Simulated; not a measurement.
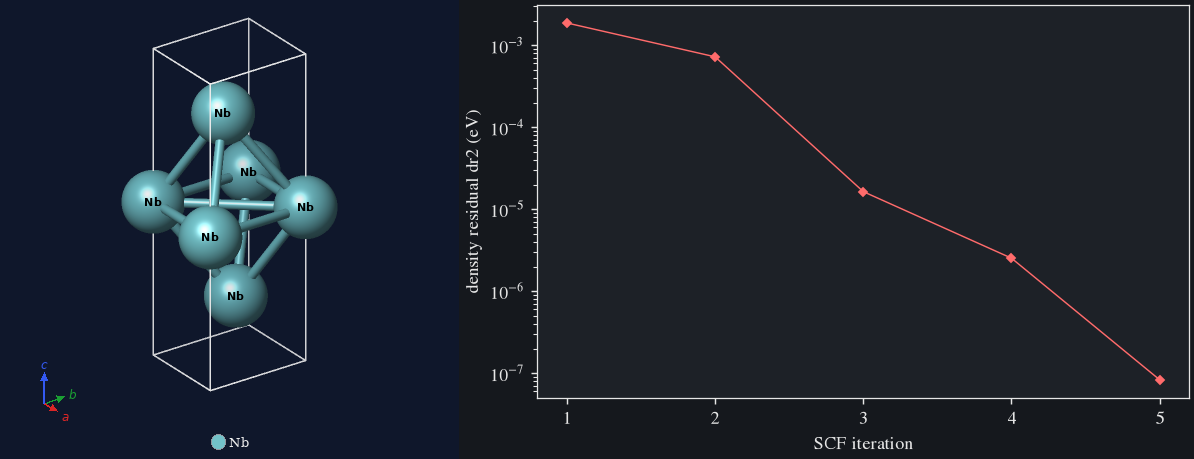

Beside the plot: the structure in its conventional cell.

The plot shows the SCF iterations of a calculation: density residual dr2. The starting density is a sum of atomic densities corrected by a trained network.

Nb (8 atoms in the cell), run with an electronic-structure code.

```
crystal:
  lattice:
    - [3.1087658807, 1.7948468181, -4.2656973263]
    - [0.0, -3.5896936361, -4.2656973263]
    - [-3.1087658807, 1.7948468181, -4.2656973263]
  atoms:
    - { symbol: Nb, position: [0.75, 0.25, 0.25] }
    - { symbol: Nb, position: [0.25, 0.25, 0.75] }
    - { symbol: Nb, position: [0.25, 0.75, 0.25] }
    - { symbol: Nb, position: [0.75, 0.75, 0.75] }
    - { symbol: Nb, position: [0.25, 0.75, 0.75] }
    - { symbol: Nb, position: [0.75, 0.75, 0.25] }
    - { symbol: Nb, position: [0.75, 0.25, 0.75] }
    - { symbol: Nb, position: [0.25, 0.25, 0.25] }
basis:
  ecutwfc: 420
kpoints:
  mp_grid: { grid: [6, 6, 6] }
hamiltonian:
  xc: pbe
  dispersion: d3bj
scf:
  occupations: { method: methfessel_paxton, width: 2.0 }
  max_iter: 100
output:
  forces: true
  eigenvalues: true
  stress: true
```

Launched with:
```bash
dft run input.yaml --threads 1 --pin off --max-ram 2560MiB --backend cpu --events-out ev --progress --plain --runs-dir out
```

> Did the calculation converge?

The run converged; it took 5 iterations. The residual falls at every step.

> Read the residual at the first and at the last step drawn.

It starts near 2 × 10⁻³ and ends near 8 × 10⁻⁸ eV.

> Is anything amiss with this input?

The input holds a fault (a smearing of electronvolts). The SCF closed all the same, which doesn't make the results meaningful for the real system.

Cost: the run behind this (8 atoms in its input) took 7.3 s of wall time on one thread of Intel Xeon 6975P-C (Granite Rapids), with a peak memory of 0.58 GiB. The host was shared, and the program was a development build.
